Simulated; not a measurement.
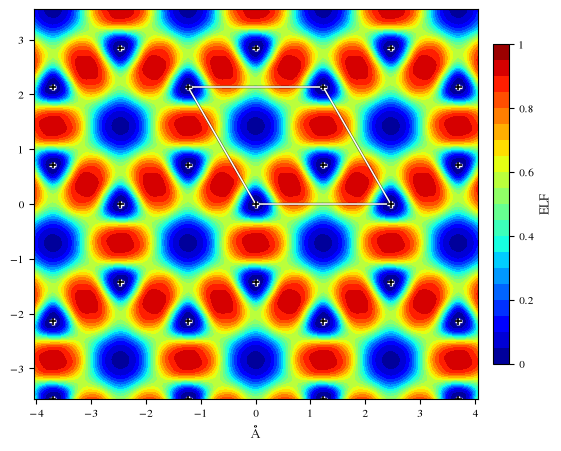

The ELF on a plane through atoms (crosses mark nuclei in the plane).

The calculation used an electronic-structure code, DFT PBE+D3(BJ), scalar-relativistic, plane waves, PAW.

Candidates:
A. SnS, a = 4.05 Å, b = 11.35 Å, c = 4.06 Å, α = 90.00°, β = 90.00°, γ = 90.00°. Space group Cmcm.
B. C, a = 2.46 Å, b = 2.46 Å, c = 6.74 Å, α = 90.00°, β = 90.00°, γ = 120.00°. Space group P6₃/mmc.

Which system is this?

Answer. Candidate B: C on the (001) plane of the conventional cell, which holds C. C–C (1.42 Å): the ELF peaks at about 0.95 between the atoms.

Of two timed runs behind this (PBE+D3(BJ) cell relaxation), the shorter took 53 s of wall time and the longer 61 s, on one thread of Arm Neoverse V1 or Arm Neoverse V2. Shared hosts; development build.
